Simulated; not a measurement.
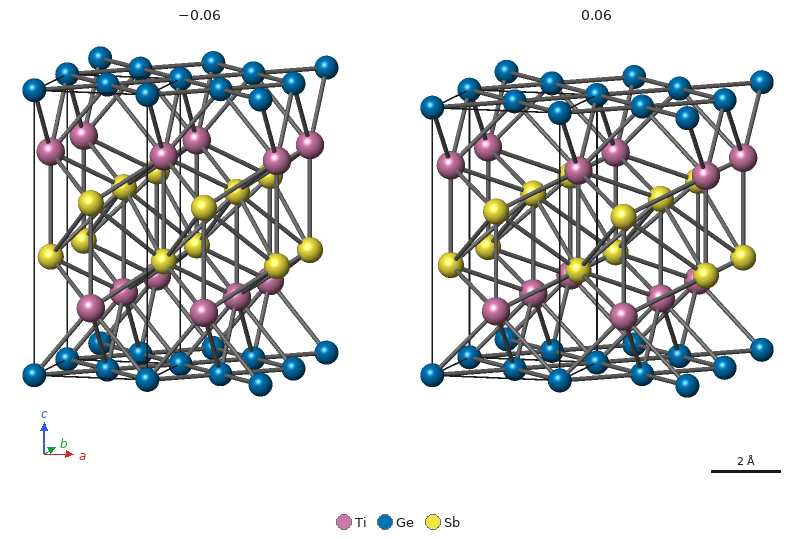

A crystal of TiGeSb (set up in P4/nmm), under biaxial strain in the a–b plane (c and atoms relaxed), with energies (extrapolated to zero smearing) counted from the relaxed crystal, which is the row at zero. The picture shows the first and the last member. The picture is a ball-and-stick view of the cell of the calculation, repeated 2 × 2 × 1 with one cell outlined, seen slightly off an axis.

Computed with an electronic-structure code: DFT PBEsol, scalar-relativistic, plane waves, PAW. Set-up: plane-wave cutoff 420 eV; k-point mesh 10 × 10 × 6; occupations gaussian; smearing width 0.1 eV; no spin polarisation; force threshold 0.008 eV/Å.

```json
{"strain": "−0.06", "energy (meV/atom)": "124.92", "a (Å)": "3.454", "c (Å)": "8.439"}
{"strain": "−0.04", "energy (meV/atom)": "52.81", "a (Å)": "3.527", "c (Å)": "8.317"}
{"strain": "−0.02", "energy (meV/atom)": "12.56", "a (Å)": "3.601", "c (Å)": "8.226"}
{"strain": "0.0", "energy (meV/atom)": "0.00", "a (Å)": "3.674", "c (Å)": "8.146"}
{"strain": "0.02", "energy (meV/atom)": "?", "a (Å)": "?", "c (Å)": "?"}
{"strain": "0.04", "energy (meV/atom)": "41.81", "a (Å)": "3.821", "c (Å)": "8.000"}
{"strain": "0.06", "energy (meV/atom)": "88.08", "a (Å)": "3.895", "c (Å)": "7.922"}
```

Q: Estimate the missing row from the others, and compare with the calculation.

A: A parabola through three neighbouring rows (0.0, 0.04, 0.06) gives, with Lagrange weights, (0.3333)(0.00) + (1.0000)(41.81) + (−0.3333)(88.08) = 12.45 meV/atom. The calculation gives 11.06 meV/atom (a = 3.748 Å, c = 8.072 Å). The estimate is 1.39 meV/atom too high. From the first member to the last: Ge–Ge 2.442 → 2.754 Å, Sb–Sb 3.087 → 3.360 Å, Sb–Ti 2.731 → 2.939 Å.

The whole series:

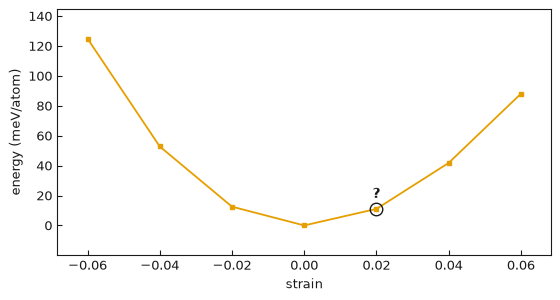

Each member starts from this one structure; whether another phase lies lower wasn't checked.

Wall-clock times with 6 atoms in the input, where recorded: PBEsol single point, 31 s; PBEsol cell relaxation (6 runs), 2.5 to 3.5 min each. They ran on one thread of Arm Neoverse V1. Launch command: `dft run input.yaml --threads 1 --pin off --max-ram 2560MiB --backend cpu --events-out ev --progress --plain --runs-dir out`. This isn't a like-for-like benchmark. The hosts were shared with other jobs. The program was a development build.
